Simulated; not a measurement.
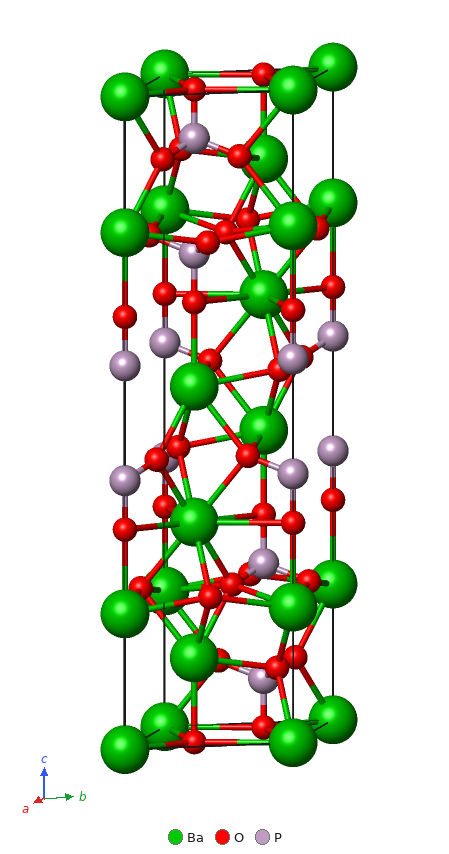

The figure gives a ball-and-stick picture of the atoms, viewed slightly off an axis. The edges of the conventional unit cell are marked. Cell: a = 5.61 Å, b = 5.61 Å, c = 21.03 Å, α = 90.00°, β = 90.00°, γ = 120.00°.

What is drawn is a structure as deposited in the Crystallography Open Database, scaled to 101.0 % of the listed volume; it hasn't been relaxed. It went into a calculation with the program.

What can be read from this drawing?

The solid is Ba3P2O8. Its lattice is rhombohedral (trigonal R), its space group R-3m (No. 166). One cell contains 9 Ba, 6 P, 24 O, 39 atoms in all. About every O there are four Ba and one P (about 2.7 to 3.2 Å to Ba, 1.6 Å to P). The neighbours of P are four O in a tetrahedral arrangement at about 1.6 Å. Ba takes two kinds of site: 6c with ten O at about 2.7 to 2.8 Å; 3a with twelve O at about 2.8 to 3.2 Å. With all bonds counted the structure is a three-dimensional framework. Leaving out the bonds to Ba, what remains is separate PO4 groups.

Run with an electronic-structure code, DFT, PAW plane waves, PBE and these settings: wavefunction cutoff 420 eV, k-points about 0.24 Å⁻¹ apart, Fermi-Dirac smearing of 0.1 eV, no spin polarisation.

Is the electronic structure metallic or gapped?

An insulator at this level, with a gap of 5.28 eV on the k-mesh.

Give the Bader charge of each element.

Ba +1.62 e; P +3.67 e; O -1.52 e.

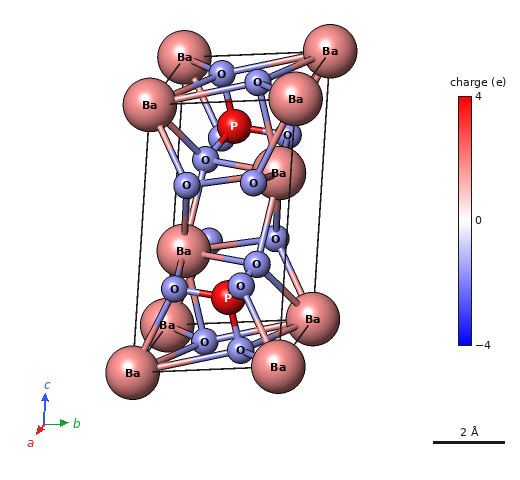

The atoms coloured by those charges. The run's cell of 13 atoms is drawn, so axes and origin can differ from the first picture.

Are forces and stress small enough to call this relaxed?

No. The largest force is 0.94 eV/Å, on O. The pressure is 0.6 GPa. The stress isn't hydrostatic: its largest component is 1.3 GPa in size.

Cost: the run behind this (13 atoms in its input) took 2.2 min (wall time) on one thread (processor not recorded). The program was a development build.
